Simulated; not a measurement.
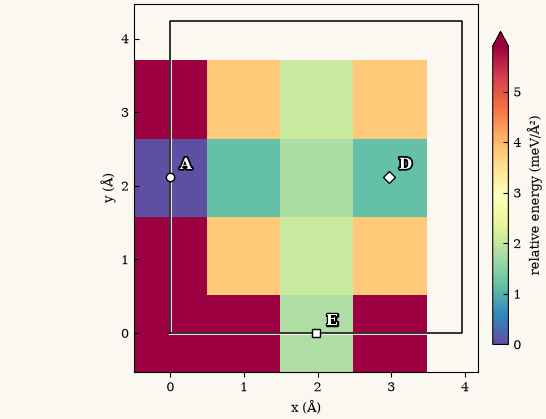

A bilayer of two GeSe sheets (8 atoms in the cell). 
- The upper layer of a bilayer is slid over the lower one; relaxed at each slide: nothing; the origin of the map has Se6 above Se3; the distance between the facing planes is held at 3.11 Å.
- Places are given modulo a cell vector. The map is drawn in real space over the plane of the slide.
- Grid: 4 × 4 points; 9 points were computed and 7 follow by symmetry.
- All energies are given in meV/Å² relative to the lowest grid point.
- At a held distance the lowest stacking need not be the one that binds best once the distance relaxes.
- The calculation used DFT PBE+D3(BJ), scalar-relativistic, plane waves, PAW. Settings: cutoff 420 eV, k-mesh 7×6×1, gaussian smearing 0.05 eV, no spin polarisation.

Drawn: one coloured cell a grid point, the outline of one cell of the plane, one colour for all values above the top of the scale, lettered points.

Is E the lowest point of the computed grid?

No. E lies 1.8 meV/Å² above the lowest grid point, which is at (0/4, 2/4) of the cell vectors.

Rank the lettered points by energy, lowest first.

A (0.0 meV/Å²), D (1.2 meV/Å²), E (1.8 meV/Å²).

PAW datasets: the set soft_1.

Run time: the run behind this (8 atoms in its input) took 6.1 min (wall time) on 2 threads of AMD EPYC 7R43 (Zen 3). Launch command: `dft run input.yaml --threads 2 --pin off --max-ram 6144MiB --backend cpu --events-out ev --progress --plain --runs-dir out`. The host was shared, and the program was a development build.
